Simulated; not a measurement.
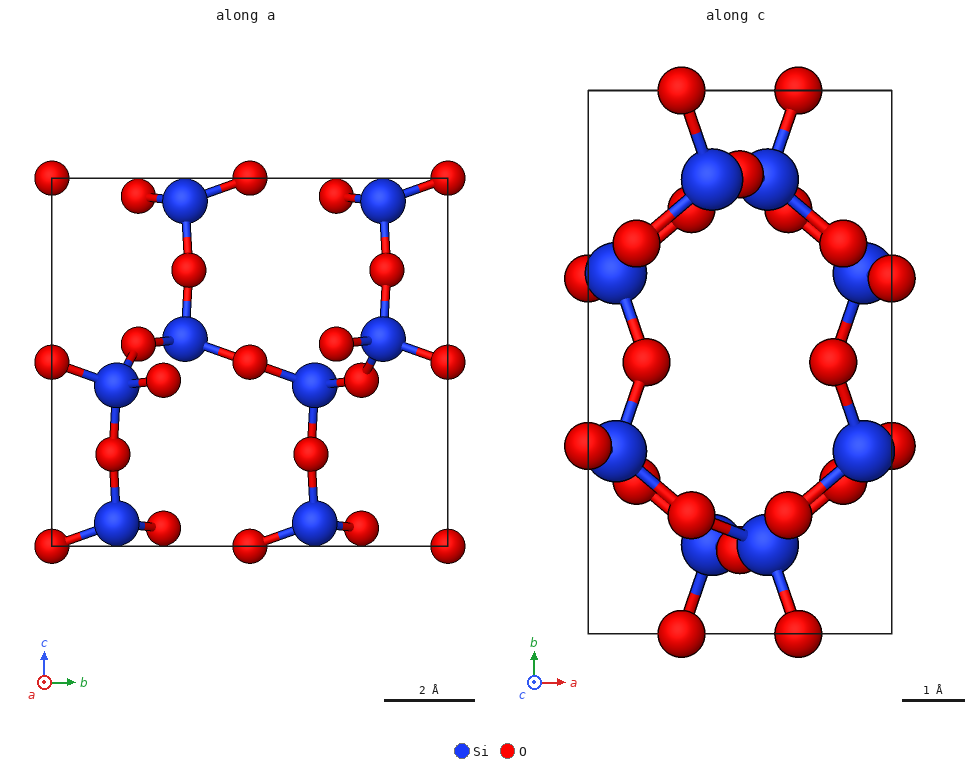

The crystal in a ball-and-stick representation, seen along the a axis and along the c axis. The wireframe shows the conventional unit cell.

SiO₂, space group C222_1 (No. 20), a = 4.93 Å, b = 8.82 Å, c = 8.20 Å, α = 90.00°, β = 90.00°, γ = 90.00°.

Method used: unnamed code, DFT, HSE06, plane waves, PAW. It ran with E_cut = 420 eV, k-points about 0.38 Å⁻¹ apart, no spin polarisation.

Question: Metal or not?

Answer: An insulator at this level, with a gap of 7.49 eV, indirect, though the smallest direct gap is only 1 meV larger.

Question: State the hydrostatic pressure.

Answer: The computed pressure is 0.0 GPa, close to zero.

Provenance: a structure listed in the Materials Project. Earlier steps of the study, as a rule a relaxation of our own, may have changed the cell and positions, so they can lie some per cent off the listed ones. The program was used for an electronic-structure calculation on it.

The HSE06 single point behind this (12 atoms in its input) needed 47 s on one NVIDIA H100 GPU, with 2 threads of AMD EPYC 7R13 (Zen 3). The host was shared, and the program was a development build.
